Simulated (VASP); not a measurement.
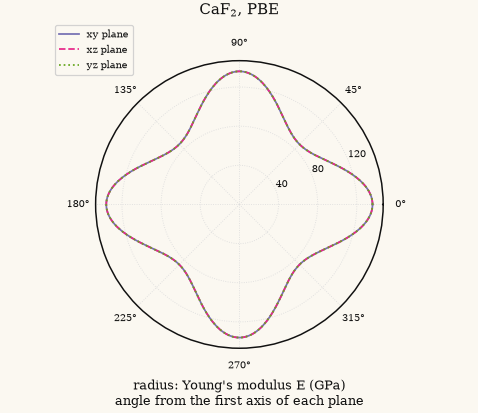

**Figure.** Young's modulus as a function of direction in the xy, xz and yz planes for CaF₂, space group Fm-3m (No. 225).

The cell shown is the relaxed one, at which the result was read.

Over all directions E runs from 78 to 136 GPa, a ratio of 1.75. E is 136 GPa along x, y and z alike, and 78 GPa along the body diagonal x + y + z. The Hill averages are K = 78 GPa and G = 38 GPa; K/G = 2.04.

Calculation (VASP 6.6.1): plane-wave DFT, no spin polarisation; elastic constants in Voigt order on the axes of the given cell. Level: PBE.

- k mesh: 6×6×6
- occupations: Gaussian
- smearing width: 0.02 eV
- potentials: VASP PAW PBE potentials, recommended
- wave cutoff: 600 eV
- read at: relaxed cell

Structure:
```
CELL_PARAMETERS angstrom
0.00000 2.75724 2.75724
2.75724 0.00000 2.75724
2.75724 2.75724 0.00000
ATOMIC_POSITIONS crystal
Ca 0.00000 0.00000 0.00000
F 0.75000 0.75000 0.75000
F 0.25000 0.25000 0.25000
```

Time and hardware: the PBE elastic-constant run behind this (3 atoms in its input) took 5.5 min on one MPI rank of Intel Xeon Platinum 8259CL (Skylake/Cascade Lake). Command: `mpirun -np 1 vasp_std > vasp.out`. The host was shared with other jobs.
